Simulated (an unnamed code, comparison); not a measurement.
System: AgIn₅Se₈ (tetragonal P-42m), space group P-42m (No. 111).

Calculation (unnamed code): density functional and related methods for the ideal system with static nuclei, beside a published experiment.

measurement temperature 293 K.

The measurement: single-crystal XRD; melt and slow-cooled single crystal.

Settings: LDA: 420 eV, k mesh 6×6×4, own relaxed cell; PBE: 420 eV, k mesh 6×6×4, own relaxed cell; PBE+D3(BJ): 420 eV, k mesh 6×6×4, own relaxed cell; PBEsol: 420 eV, k mesh 6×6×4, own relaxed cell; r2SCAN: 500 eV, k mesh 6×6×4, own relaxed cell.

What does the calculation give for the distance In(d)–Se1(n) (4 around In(d); 2.58 Å in the start structure) by several levels of theory beside the measured value? The cases: LDA; PBE; PBE+D3(BJ); PBEsol; r2SCAN.

The measured value is 2.600 ± 0.014 Å. Nearest: LDA. From nearest to farthest: LDA 2.594 (−0.2 %); PBEsol 2.615 (+0.6 %); r2SCAN 2.616 (+0.6 %); PBE+D3(BJ) 2.630 (+1.1 %); PBE 2.647 (+1.8 %) (values in Å). All levels that don't agree with it within its uncertainty lie above the measurement.

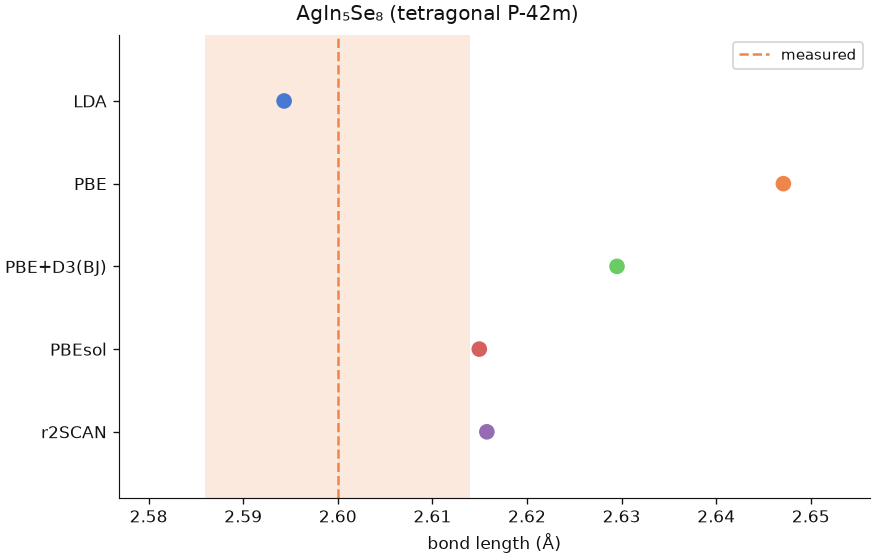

The band shows the stated uncertainty of the measurement.

Keep in mind: about the measurement: U33 of Se2 was fixed to stabilize the structure refinement; about the measurement and the calculation: same bond: In2 is the single indium on site d, with four equal Se neighbours; the Se labels are swapped.

Wall times with 14 atoms in the input, where recorded: PBE single point, 6.4 s; PBE cell relaxation (2 runs), 22 to 53 s each; LDA cell relaxation, 70 s; PBEsol cell relaxation, 80 s; PBE+D3(BJ) cell relaxation, 85 s; r2SCAN cell relaxation, 2.1 min. They ran on 8 threads of Intel Xeon Platinum 8581C (Emerald Rapids). This isn't a like-for-like benchmark. The hosts were shared, and the unnamed code was a development build.
